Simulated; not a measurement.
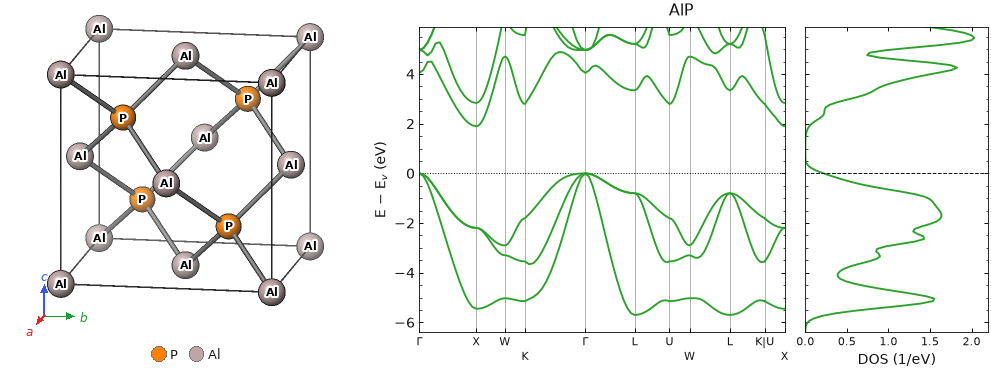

Band structure and density of states, beside the structure. Energies are counted from the top of the valence band. The DOS curve is built from the levels of the k mesh with Gaussians 0.55 eV wide, which also blur the band edges; ripples of that width can come from the mesh.

System: zincblende AlP, space group F-43m, 2 atoms in the primitive cell.

```
P Al
1.0
     0.00000    2.72550    2.72550
     2.72550    0.00000    2.72550
     2.72550    2.72550    0.00000
P Al
1 1
Direct
  0.75000 0.75000 0.75000
  0.00000 0.00000 0.00000
```

Computed with an electronic-structure code: r2SCAN, built-in PAW, no spin polarisation, no spin-orbit coupling, 8×8×8 k mesh, 500 eV cutoff, Fermi-Dirac smearing of 0.05 eV.

What does the band structure say about the gap?

The bands leave a gap. The gap along this path is 1.90 eV and indirect, from the valence-band top at Γ to the conduction-band bottom at X; the smallest direct gap is 4.05 eV, at Γ.

What are the direct gaps at X, W and L?

The direct gaps are 4.09 eV at X, 7.61 eV at W and 4.14 eV at L.

How much do the top valence band and the lowest conduction band disperse along the path?

The top valence band spans 2.9 eV and the lowest conduction band 3.0 eV.

The PAW data sets were made with another functional. LDA, GGA and most meta-GGA functionals understate gaps.

Time and hardware: the r2SCAN band structure behind this (2 atoms in its input) needed 6.1 s on 2 threads of AMD EPYC 7R43 (Zen 3), with a peak memory of 0.45 GiB. The command was `dft run input.yaml --threads 2 --pin off --max-ram 5632MiB --backend cpu --events-out ev --progress --plain --runs-dir out`. The host was shared, and the program was a development build.
